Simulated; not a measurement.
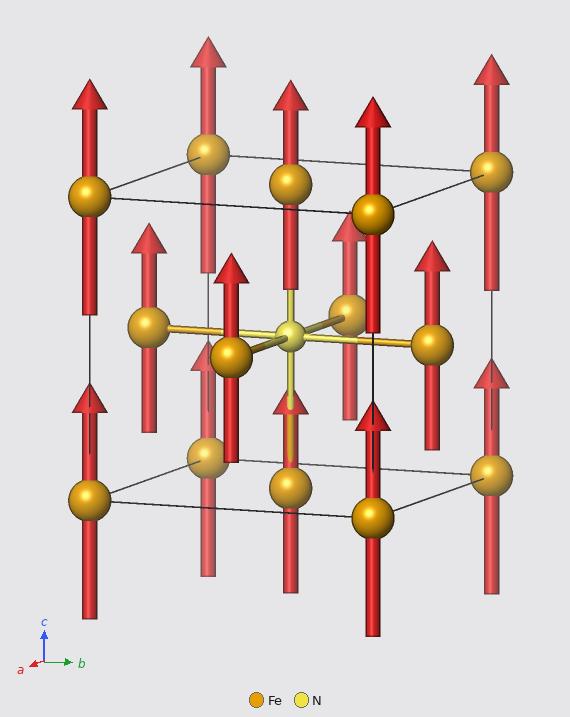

Figure: ball-and-stick view slightly off an axis. The simulation cell is outlined; an atom on or near a face, edge or corner is repeated at each equivalent position. Arrows are the site magnetic moments above 0.25 μB (those induced on non-metal atoms are left out); longer means larger, and red and blue are up and down (without spin-orbit coupling the axis itself is arbitrary).

This is the state reached for Fe4N. All computed values are from DFT PBE, scalar-relativistic, plane waves, PAW. Settings: cutoff 420 eV, 10×10×10 k-mesh, Gaussian smearing of 0.1 eV, collinear spins.

Characterise the magnetic order.

Answer. Ferromagnetic (within this cell). Site moments: 4 Fe +2.1 to +3.0 μB. The net spin moment of the whole cell is 9.9 μB, including what lies between the atoms and on sites without an arrow.

Its origin is a structure listed in the Materials Project. The structure drawn was relaxed with the program, DFT PBE, scalar-relativistic, plane waves, PAW.

Run time: the PBE cell relaxation behind this (5 atoms in its input) needed 72 s of wall time on one thread of AMD EPYC 7B13 (Zen 3), with a peak memory of 0.55 GiB. The host was shared, so the time is rough. The program was a development build.
